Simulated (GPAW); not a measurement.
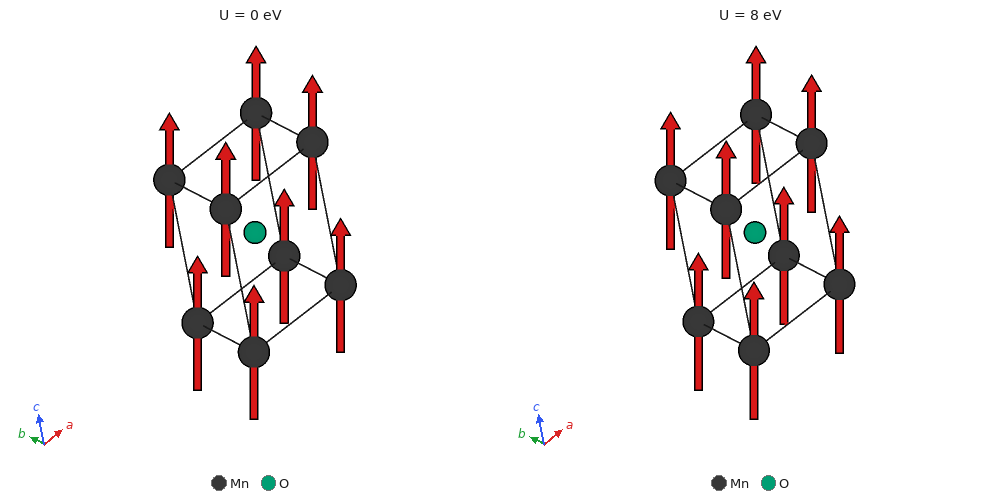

MnO, rock salt (NaCl type), space group Fm-3m (No. 225), a = 4.448 Å, b = 4.448 Å, c = 4.448 Å, α = 90.00°, β = 90.00°, γ = 90.00°. The run's cell of 2 atoms at the smallest and the largest U, with site moments above 0.25 μB as arrows (red up, blue down). The cell is a structure listed in the Materials Project.

One fixed geometry was run with a growing Hubbard U on Mn d. Alike in all runs: GPAW 26.7.0; functional PBEsol; potentials PAW data sets generated in the run's folder for this functional; cutoff 800 eV; k mesh 10 × 10 × 10 on the run's cell of 2 atoms; occupations fermi-dirac, width 0.05 eV; collinear spin, ferromagnetic start; no spin-orbit coupling.

| U (eV) | gap (eV) | mean size of the moment on Mn (μB) | pressure (GPa) |
| --- | --- | --- | --- |
| 0 | metal | 4.19 | -5.9 |
| 1 | metal | 4.38 | -0.4 |
| 2 | metal | 4.45 | 1.9 |
| 3 | metal | 4.49 | 2.7 |
| 4 | ? | ? | ? |
| 6 | 0.57 | 4.57 | 4.9 |
| 8 | 0.94 | 4.62 | 6.1 |

> What would you expect at U = 4 eV?

At U = 4 eV the run gave no gap, 4.52 μB on Mn and a pressure of 3.5 GPa. A straight line between the neighbouring rows gives 4.52 μB, which is close.

> Where does the gap open?

Between U = 4 and 6 eV; it reaches 0.94 eV at U = 8 eV.

Total energies at different U can't be compared. Each run keeps the state that it reached from its start, which need not be the lowest. Gaps are the least found among the computed k-points, which can miss the band edges.

Caveat: a cell with one magnetic atom can't hold antiferromagnetic order, which such compounds often take.

Wall-clock times with 2 atoms in the input: PBEsol band structure, 1.9 min; PBEsol+U band structure (6 runs), 1.9 to 2 min each. They ran on one thread of Intel Xeon Platinum 8259CL (Skylake/Cascade Lake). The times give a sense of scale, and aren't a controlled comparison. The hosts were shared with other jobs, which can slow a run.
